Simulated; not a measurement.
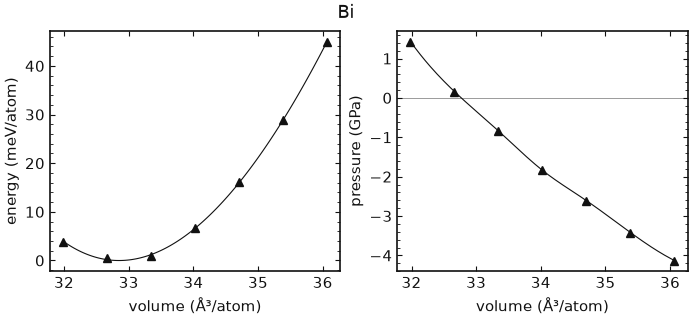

The figure shows the energy and pressure against volume for Bi, space group C2/m (No. 12).

Cell as given: a = 4.689 Å, b = 4.689 Å, c = 3.359 Å, α = 106.21°, β = 106.21°, γ = 83.84°; 2 atoms.

How it was computed, with an electronic-structure code: plane-wave DFT, no spin polarisation; energies at scaled volumes of the given cell, shape and fractions fixed, counted from the fit's minimum, third-order Birch-Murnaghan fit. Level: PBE0.

- k mesh: 4×4×6
- occupations: Fermi–Dirac
- smearing width: 0.05 eV
- potentials: built-in PAW
- wave cutoff: 420 eV
- density cutoff: 1680 eV

### What equilibrium volume and bulk modulus follow from the curve?

A third-order Birch–Murnaghan fit gives V0 = 32.85 Å³/atom, B0 = 53.5 GPa and B′ = 4.0.

### How does the pressure vary with volume?

It falls from 1.43 GPa at volume 31.98 Å³/atom to −4.13 GPa at 36.07 Å³/atom, and changes sign near 32.77 Å³/atom.

Limits of the calculation: coarse k mesh; spin-orbit coupling left out, heavy elements; shape and atomic fractions are frozen while scaling, which makes layered, chain and framework solids too stiff.

The computed values:

```csv
volume (Å³/atom),energy (meV/atom),pressure (GPa)
31.98,3.88,1.43
32.66,0.52,0.16
33.35,0.89,-0.84
34.03,6.60,-1.84
34.71,16.08,-2.61
35.39,28.90,-3.42
36.07,44.94,-4.13
```

The PBE0 equation of state behind this (2 atoms in its input) took 3.9 min of wall time on 2 threads of AMD EPYC 7R13 (Zen 3). The host was shared with other jobs. The program was a development build.
